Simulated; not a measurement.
**Single-point calculation, with input and output: MoSi2 (charge +6)**

MoSi2 (P6₂22, 9 atoms in the cell, total charge +6), computed with DFT, PBE, plane waves, PAW, no spin polarisation.

The structure derives from a Materials Project entry. Some settings of this run were made unusual or wrong on purpose. Figures and captions count atoms from 1; the log counts them from 0 in places.

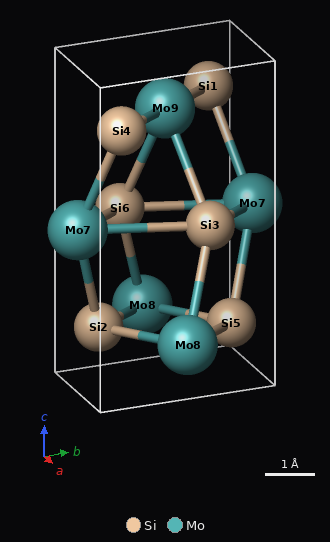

The structure as given in the input (ball-and-stick view of the cell of the calculation, seen slightly off an axis; atoms are numbered from 1 in the order of the input).

Input file:
```yaml
crystal:
  lattice:
    - [4.7757402609, 0.0, 0.0]
    - [-2.3878701305, 4.1359123878, 0.0]
    - [0.0, 0.0, 6.7834259567]
  atoms:
    - { symbol: Si, position: [0.1643528042, 0.8356471958, 0.8333333333] }
    - { symbol: Si, position: [0.3287056083, 0.1643528042, 0.1666666667] }
    - { symbol: Si, position: [0.8356471958, 0.6712943917, 0.5] }
    - { symbol: Si, position: [0.8356471958, 0.1643528042, 0.8333333333] }
    - { symbol: Si, position: [0.6712943917, 0.8356471958, 0.1666666667] }
    - { symbol: Si, position: [0.1643528042, 0.3287056083, 0.5] }
    - { symbol: Mo, position: [0.5, 0.0, 0.5] }
    - { symbol: Mo, position: [0.0, 0.5, 0.1666666667] }
    - { symbol: Mo, position: [0.5, 0.5, 0.8333333333] }
basis:
  ecutwfc: 420
kpoints:
  mp_grid: { grid: [12, 12, 6] }
hamiltonian:
  xc: pbe
scf:
  occupations: { method: gaussian, width: 0.01 }
  max_iter: 75
output:
  forces: true
  eigenvalues: true
  stress: true
total_charge: 6
```

Hardware: 2 threads of Arm Neoverse V2, 24 GiB of memory available, shared host.

Launched with:
```bash
dft run input.yaml --threads 2 --pin off --max-ram 5120MiB --backend cpu --events-out ev --progress --plain --runs-dir out
```

What the program printed:
```
Engine: dft, aarch64-unknown-linux-gnu
Pseudopotentials: kind: paw
Pseudopotential: Si, paw, valence charge 4, recommended cutoff 420 eV (normal), Si.paw
Pseudopotential: Mo, paw, valence charge 14, recommended cutoff 420 eV (normal), Mo.paw
Functional definition: PBE
  parameter kappa = 0.804
  parameter beta = 0.06672455060314922
  exchange = pbe_x(kappa = kappa, mu = beta*pi^2/3)
  correlation = pbe_c(beta = beta)
Crystal: 9 atoms, lattice volume = 133.987 Å³
Basis set: ecut = 420 eV, 2561 PW (Γ), exchange–correlation on 64×64×96 points (8 copies of the dense FFT grid, shifted against one another)
Bands: 39, of which v1, the nominal top of the filled ones, is band 30 counted from 1 (29 counted from 0)
Symmetry: 12 space group operations
Space group: P6222 (ITA 180), of the structure as read, at distance tolerance 5.1e-5 Å
k-points: 76 of 864 (time reversal used)
Non-local potential: Si, projectors of the file, l = 0: 2, l = 1: 2, l = 2: 2
Non-local potential: Mo, projectors of the file, l = 0: 3, l = 1: 2, l = 2: 2, l = 3: 1
PAW form: soft (Blöchl's): semilocal exchange-correlation on the pseudo side does not see the compensation charge
PAW one-centre angular grid: Si, 110 points (default); XC on 64 Gauss nodes
PAW one-centre angular grid: Mo, 590 points (default); XC on 64 Gauss nodes
Initial density: superposition of atomic densities (neutral atoms scaled as one to the charged cell's electrons: chi_scale 0, normalization atom), corrected by the library's trained network
Initial wavefunctions: pseudopotential atomic-orbital guess
Functional: x = pbe(κ = 0.804, μ = 0.2195149727645171), c = pbe(β = 0.06672455060314922)
SCF iter   1: F=—  HF=-18809.881933 eV  |F-HF|=—  |Δ(HF+E_count)|=         —  Δρ=3.41e-1  dr2=2.97e2  ethr=1.77e-3  ⟨swp⟩=6.3  Hψ=12265  notcnv=0
preconditioner: auto → Kerker (q_TF=auto, 2.386 Å⁻¹)  [metal: Δε(μ)=0.003 eV  Ē_g=5.104 eV  σ=0.010 eV  W_gap=0.16  n_scr=22 (ndim 8)  ℏωp=19.2 eV  f_vac=0.000  D(μ)=9.75/eV (n_scr^D=108)]
SCF iter   2: F=—  HF=-18768.947469 eV  |F-HF|=—  |Δ(HF+E_count)|=    4.09e1  Δρ=7.84e-2  dr2=2.00e1  ethr=1.77e-3  ⟨swp⟩=4.0  Hψ=7952  notcnv=0  defer=249
SCF iter   3: F=—  HF=-18766.449366 eV  |F-HF|=—  |Δ(HF+E_count)|=    2.50e0  Δρ=1.64e-2  dr2=8.88e-1  ethr=1.77e-3  ⟨swp⟩=3.4  Hψ=6868  notcnv=0  defer=210
SCF iter   4: F=—  HF=-18766.408469 eV  |F-HF|=—  |Δ(HF+E_count)|=   4.09e-2  Δρ=4.91e-3  dr2=3.12e-2  ethr=1.48e-3  ⟨swp⟩=3.1  Hψ=5541  notcnv=0  defer=187
SCF iter   5: F=—  HF=-18766.400623 eV  |F-HF|=—  |Δ(HF+E_count)|=   7.85e-3  Δρ=9.96e-4  dr2=1.29e-3  ethr=5.19e-5  ⟨swp⟩=3.4  Hψ=5620  notcnv=0  defer=111
automatic band count: iteration 5 solves 38 bands in place of 39: the levels show a gap, and the empty bands left out lie too high to hold charge; the band table lists the bands solved (type scf.n_extra_bands for more)
SCF iter   6: F=—  HF=-18766.400425 eV  |F-HF|=—  |Δ(HF+E_count)|=   1.98e-4  Δρ=2.73e-4  dr2=1.51e-4  ethr=2.15e-6  ⟨swp⟩=2.1  Hψ=5561  notcnv=0  defer=111
SCF iter   7: F=—  HF=-18766.400400 eV  |F-HF|=—  |Δ(HF+E_count)|=   2.45e-5  Δρ=6.31e-5  dr2=6.00e-6  ethr=2.51e-7  ⟨swp⟩=6.1  Hψ=7527  notcnv=0  defer=180
automatic band count: iteration 7 solves 39 bands in place of 38: the levels no longer show a gap clear of their residuals, so the SCF keeps every band
SCF iter   8: F=—  HF=-18766.400485 eV  |F-HF|=—  |Δ(HF+E_count)|=   8.45e-5  Δρ=1.44e-5  dr2=2.41e-7  ethr=1.00e-8  ⟨swp⟩=2.9  Hψ=5760  notcnv=0  defer=180
SCF iter   9: F=-18766.400485 eV  HF=-18766.400485 eV  |F-HF|=4.53e-9  |Δ(HF+E_count)|=   5.17e-8  Δρ=2.49e-6  dr2=7.29e-9  ethr=1.67e-10  ⟨swp⟩=10.0  Hψ=12736  notcnv=0
SCF 1 converged in 9 iterations: F = -18766.400485 eV  dr2 = 7.29e-9
  greatest PAW one-centre occupation: 0.998 electrons in one spin orbital (limit 2), on the Mo atom at site 8 (counted from 0), in its partial waves of l = 0
SCF converged after 9 iterations
Free energy (F): -18766.400485 eV
Harris-Foulkes:  -18766.400485 eV  (|F-HF|=4.53e-9)
Internal energy: -18766.399997 eV  (E = F + TS)
E sigma→0 (E₀):  -18766.400241 eV
Entropy (-TS):   -0.000487 eV (-0.054 meV/atom)
Fermi energy:    12.496534 eV
--- Per-component energies (eV) ---
  E_band       = -344.962319
  E_kinetic    = 1447.760872
  E_local      = -3623.949775  (includes V_loc(G=0)·N_el)
  E_nonlocal   = 538.427619
  E_hartree    = 1302.105749
  E_xc         = -815.878467
  E_vxc        = -882.546754  (∫ρ·V_xc dr)
  E_paw        = -12664.819088  (= ΣΔE_a)
  E_vpaw       = -428.861822  (= ΣTr[D̂ρ^β])
  E_aug_tail   = 0.000165  (compensation charges beyond the density's cutoff)
  E_ewald      = -4950.047073
  E_smearing   = -0.000487  (= −TS)
  E_closure    = -0.000000  (closes the sum)
  E_deformation_potential = 128.086348  (in the stress; not in F)
  Σ components = -18766.400485   (vs F -18766.400485, Δ=0.00e0)
--- Forces (eV/Å), atoms counted from 1 ---
  atom   1  Si     0.05509334    -0.03180816     0.00000000
  atom   2  Si     0.05509334     0.03180816    -0.00000000
  atom   3  Si     0.00000000    -0.06361631    -0.00000000
  atom   4  Si    -0.05509334     0.03180816    -0.00000000
  atom   5  Si    -0.05509334    -0.03180816     0.00000000
  atom   6  Si    -0.00000000     0.06361631     0.00000000
  atom   7  Mo     0.00000000     0.00000000     0.00000000
  atom   8  Mo     0.00000000     0.00000000     0.00000000
  atom   9  Mo    -0.00000000     0.00000000    -0.00000000
  max |Σ_I F_I| component: 5.55e-17 eV/Å
--- Stress (GPa, compression-positive) ---
       21.990870       0.000000       0.000000
        0.000000      21.990870       0.000000
        0.000000       0.000000      16.019633
  P = ⅓ Tr σ = 20.0005 GPa (200.005 kbar)
--- Band table (eV; the first three rows and the last of 76) ---
  k-point 0: bands = ["-47.8539", "-47.8378", "-47.8378", "-21.9622", "-21.9622", "-21.9492", "-21.9077", "-21.9077", "-21.8638", "-21.8527", "-21.8516", "-21.8516", "2.0549", "4.9093", "4.9093", "8.5011", "8.9984", "8.9984", "9.0544", "9.0544", "9.8186", "10.5333", "10.5333", "10.6640", "11.5467", "11.5467", "11.6735", "11.6735", "11.9158", "11.9158", "12.3773", "12.9424", "13.5062", "15.8257", "16.3444", "16.3444", "16.4962", "16.6138", "17.0863"]
  k-point 1: bands = ["-47.8533", "-47.8413", "-47.8350", "-21.9785", "-21.9465", "-21.9417", "-21.9094", "-21.9091", "-21.8680", "-21.8593", "-21.8538", "-21.8424", "2.1486", "4.1586", "5.6462", "8.5761", "8.7994", "8.8876", "9.2723", "9.3618", "9.8312", "9.8831", "10.4038", "10.4520", "11.4925", "11.5208", "11.7608", "11.9732", "12.0956", "12.1020", "12.3764", "13.0787", "13.6343", "15.7450", "16.2039", "16.4022", "16.5536", "16.6152", "16.7095"]
  k-point 2: bands = ["-47.8514", "-47.8450", "-47.8331", "-21.9890", "-21.9389", "-21.9194", "-21.9168", "-21.9108", "-21.8799", "-21.8619", "-21.8566", "-21.8356", "2.4252", "3.4613", "6.2775", "8.6342", "8.7874", "8.9060", "8.9775", "9.6506", "9.8524", "9.9039", "10.0110", "10.0498", "11.3189", "11.3874", "11.6796", "11.7605", "12.3383", "12.8300", "12.9731", "13.0528", "13.7765", "15.7727", "15.8301", "16.1084", "16.6267", "16.7454", "16.7484"]
  k-point 75: bands = ["-47.8483", "-47.8405", "-47.8405", "-21.9774", "-21.9683", "-21.9683", "-21.8967", "-21.8967", "-21.8676", "-21.8522", "-21.8522", "-21.8442", "4.7929", "4.7929", "5.0016", "6.0452", "6.0452", "7.2843", "9.5652", "9.6741", "9.6741", "10.2607", "11.2509", "11.2509", "11.7458", "11.7458", "11.7898", "11.8237", "12.6734", "12.6734", "13.0090", "13.0090", "13.7637", "14.5925", "15.6096", "15.6096", "15.9856", "16.2613", "16.2613"]
```

What the run reported:

- outcome: converged
- space group (tolerance 0.01 Å): P6₂22 (180)
- electrons treated: 60
- free energy: −18766.4005 eV
- Fermi energy: 12.497 eV
- gap on the k-point mesh: none (metallic)
- pressure: 20.00 GPa
- largest force (length of the vector): 0.064 eV/Å
- wall time: 22 s (CPU time 44 s)
- peak memory: 0.55 GiB

A setting was made wrong on purpose: a charge that the system can't hold (`total_charge`). So large a charge makes the cell unphysical, and its energy depends on the uniform background. The program still converged; that alone doesn't make its numbers results for the intended system.
